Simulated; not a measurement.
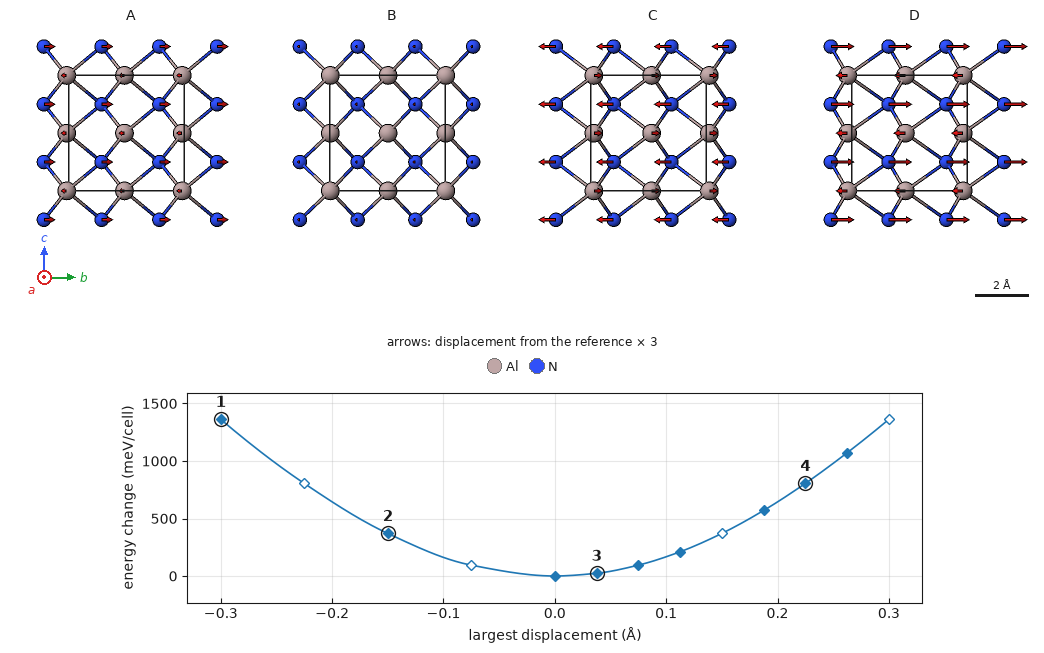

Crystalline AlN (F-43m): a normal mode at the zone centre (one arbitrary combination within a set of 3 degenerate modes) is frozen in with the cell fixed, the amplitude being the largest displacement of an atom. The frames are shuffled; the numbered points of the plot belong to them. Hollow markers are points alike by symmetry, not computed again. The picture is a ball-and-stick view of the conventional cell (4 times the calculation's cell), seen along the a axis. Red arrows: displacements from the reference. Lengths and directions refer to the drawn axes.

Level of theory: DFT PBE, scalar-relativistic, plane waves, PAW. (plane-wave cutoff 420 eV; k-point mesh 10 × 10 × 10; occupations gaussian; smearing width 0.05 eV; no spin polarisation). Energies (free energies at the smearing named) are counted from the cell as listed in its source, which wasn't relaxed.

Q: Match the frames to the points.

A: Point 1 is frame D (the amplitude −0.30 Å, 1362 meV/cell); 2 is frame A (the amplitude −0.15 Å, 370 meV/cell); 3 is frame B (the amplitude 0.0375 Å, 24 meV/cell); 4 is frame C (the amplitude 0.225 Å, 805 meV/cell). The harmonic wavenumber of the mode is 657 cm⁻¹, a stable vibration. Of the computed points the lowest is at the amplitude 0.00 Å, 0 meV/cell. The end points stand at 1362 meV/cell (−0.30 Å) and 1362 meV/cell (0.30 Å). The well is symmetric. At the highest point the shortest interatomic distance is 1.67 Å, against 1.89 Å in the reference.

Wall-clock times, where recorded: PBE single point (9 runs, 2 atoms), 0.73 to 1.6 s each on 1 to 2 threads; PBE phonon run, 3.8 s on 2 threads. They ran on Intel Xeon 6975P-C (Granite Rapids) or Intel Xeon Platinum 8259CL (Skylake/Cascade Lake). Each time covers all that its run computed. The hosts were shared, so the times are rough. The program was a development build.
